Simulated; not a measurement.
## Ca$_{3}$AsBr$_{3}$: an electron-density study

Space group Pm-3m. The cell comes from a database of computed structures, not from a measurement.

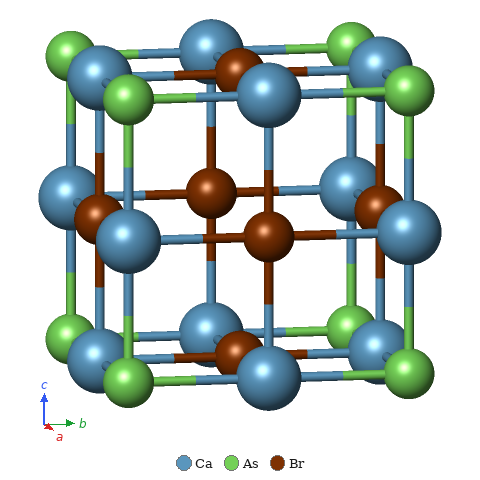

The conventional cell.

Input file:

```
crystal:
  lattice:
    - [5.93247235, 0.0, 0.0]
    - [0.0, 5.93247235, 0.0]
    - [0.0, 0.0, 5.93247235]
  atoms:
    - { symbol: Ca, position: [0.5, 0.0, 0.0] }
    - { symbol: Ca, position: [0.0, 0.5, 0.0] }
    - { symbol: Ca, position: [0.0, 0.0, 0.5] }
    - { symbol: As, position: [0.0, 0.0, 0.0] }
    - { symbol: Br, position: [0.0, 0.5, 0.5] }
    - { symbol: Br, position: [0.5, 0.0, 0.5] }
    - { symbol: Br, position: [0.5, 0.5, 0.0] }
basis:
  ecutwfc: 500
  fft_grid_basis: typed
kpoints:
  mp_grid: { grid: [4, 4, 4] }
hamiltonian:
  xc: r2scan
  pseudopotentials: { kind: paw }
scf:
  occupations: { method: gaussian, width: 0.05 }
output:
  forces: true
  stress: true
  eigenvalues: true
  bader: true
  write_density: true
  volumetric_format: npy
  elf: true
```

Run with:

```sh
dft run input.yaml --threads 2 --pin off --max-ram 4096MiB --backend cpu --events-out ev --progress --plain --runs-dir out
```

The picture shows the conventional cell (a = 5.93 Å, b = 5.93 Å, c = 5.93 Å, α = 90.00°, β = 90.00°, γ = 90.00°).

Method: DFT r2SCAN, scalar-relativistic, plane waves, PAW.

Core electrons are frozen (PAW), so the maps are meaningful between the atoms, not at the nuclei.

Part 1: Bonding charge

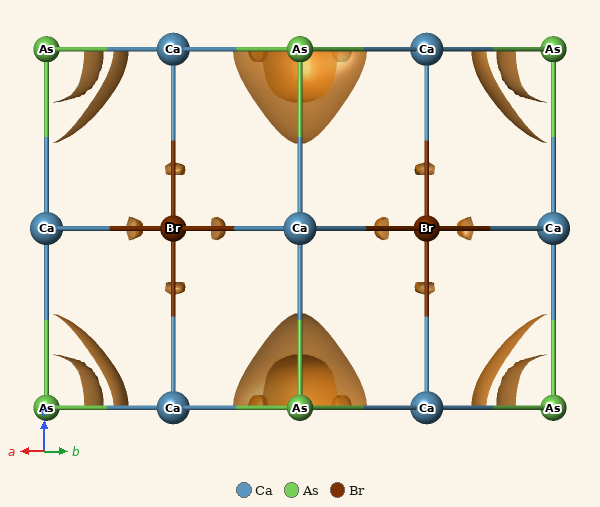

*Deformation density (self-consistent density less superposed neutral spherical atoms): orange surfaces at +0.04, none at −0.04 e/Å³, in the conventional cell seen along [110] (the regions close to the nuclei are left out). Cores are masked to 1.0 Å (Ca), 0.8 Å (As) and 0.8 Å (Br).*

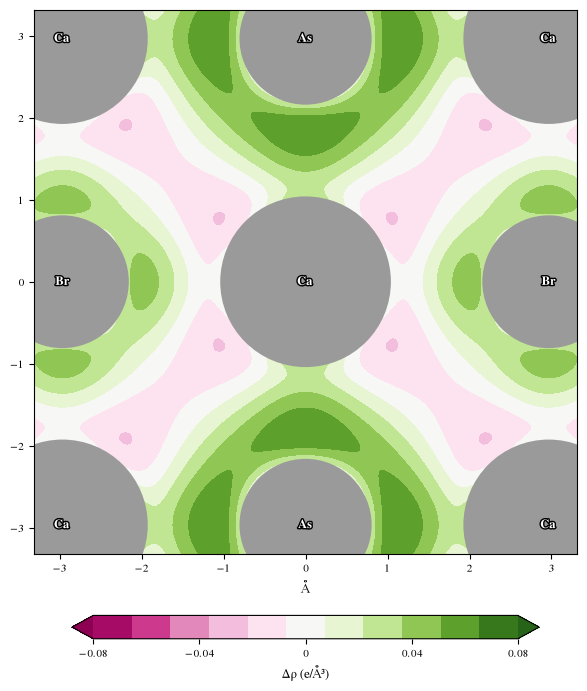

Also shown: a map on the (010) plane of the conventional cell, with grey discs over the atomic cores.

Describe the bonding charge.

As–Ca (2.97 Å): Δρ is +0.05 e/Å³ at the midpoint.
- Br–Ca (2.97 Å): Δρ is +0.011 e/Å³ at the midpoint, so little or no bond charge builds up halfway.
- Over the whole cell, outside the masked cores, the largest gain, 0.06 e/Å³, lies 1.1 Å from an arsenic nucleus, and the largest loss, 0.03 e/Å³, lies 1.4 Å from a calcium nucleus.
- In all about 0.23 e an atom is rearranged against the free atoms.
- Bader charges: Ca +1.51, As −2.02 and Br −0.83 e.

Part 2: Change of volume

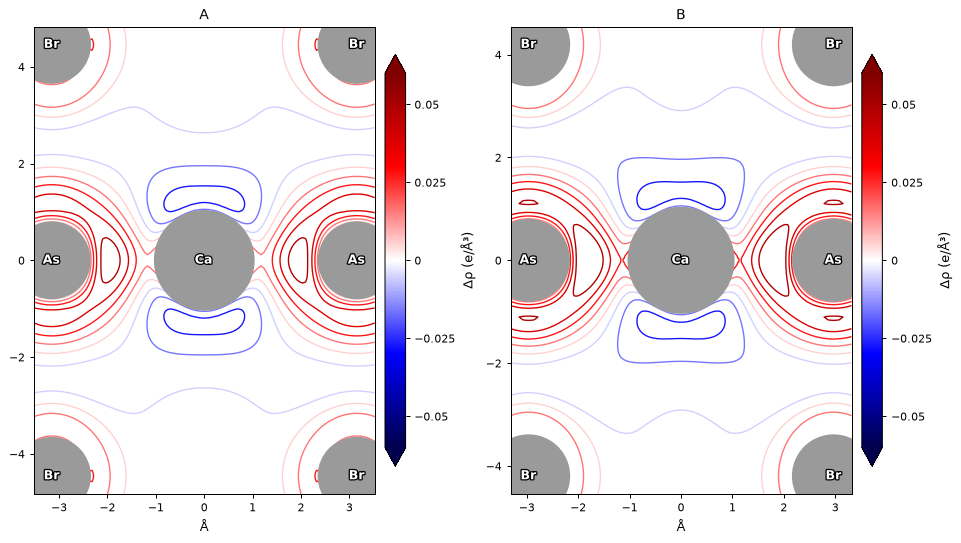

Ca$_{3}$AsBr$_{3}$: deformation density on the (110) plane of the conventional cell at two volumes, with the same fractional coordinates and one colour scale. Grey discs cover the cores.

How do the two volumes compare, and how does the bonding charge respond?

A is the larger cell: A has 120 % of the volume of B.
- From B to A, As–Ca goes from 2.97 to 3.15 Å, and Δρ at its midpoint from +0.05 to +0.04 e/Å³.
- The pressure is −0.2 GPa in B and −4.8 GPa in A.
- Bader charges in B: Ca +1.51, As −2.02 and Br −0.83 e; in A: Ca +1.56, As −2.09 and Br −0.86 e.
- The rearranged charge is 0.23 e an atom in B and 0.25 e in A.

Part 3: Moving an atom

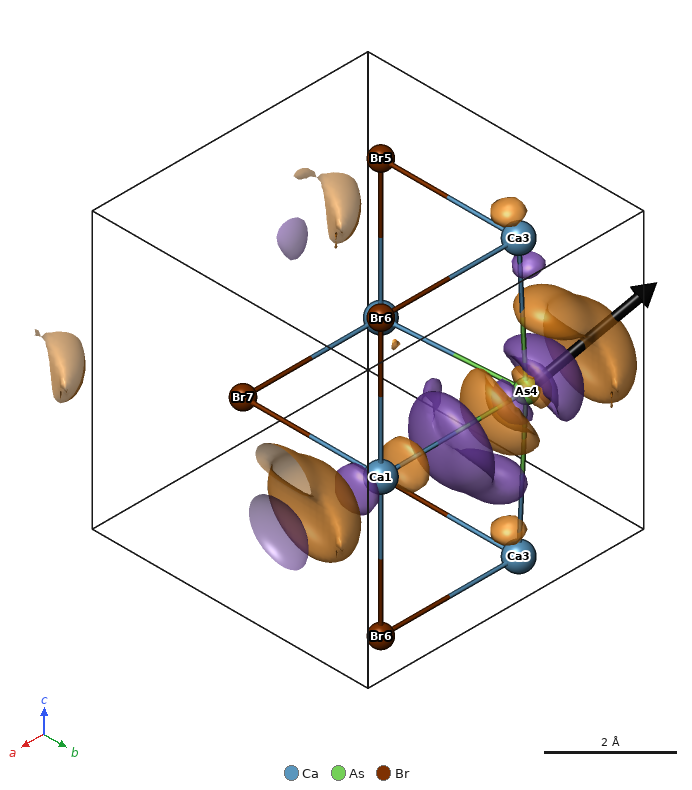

*As4 was moved by 0.15 Å roughly along [−2 1 1] in the axes of the cell drawn (arrow, not to scale). Change of the density less the rigid motion of the neutral atom's own density: orange surfaces at +0.008 and purple ones at −0.008 e/Å³, in the cell of the calculation (origin moved) seen along [111].*

How do the electrons respond beyond following the atom?

About 0.14 e is rearranged in the cell. Outside the cores the largest gain lies at the edge of the masked core of As, and the largest loss lies there too, on other sides.

What restoring force does the calculation give for this move?

The force on it changes by 0.76 eV/Å along the move, against it: a stiffness of about 5.1 eV/Å² for this sublattice shift.

Part 4: Putting it together

The two pressures give a mean stiffness −ΔP/Δln V of about 25 GPa over this range, with the atoms held at their fractional positions.

Cost: 3 timed runs behind this (inputs of 7 atoms) took 37 to 91 s of wall time each, on 2 threads of Arm Neoverse N1. The hosts were shared, so the times are rough. The program was a development build.
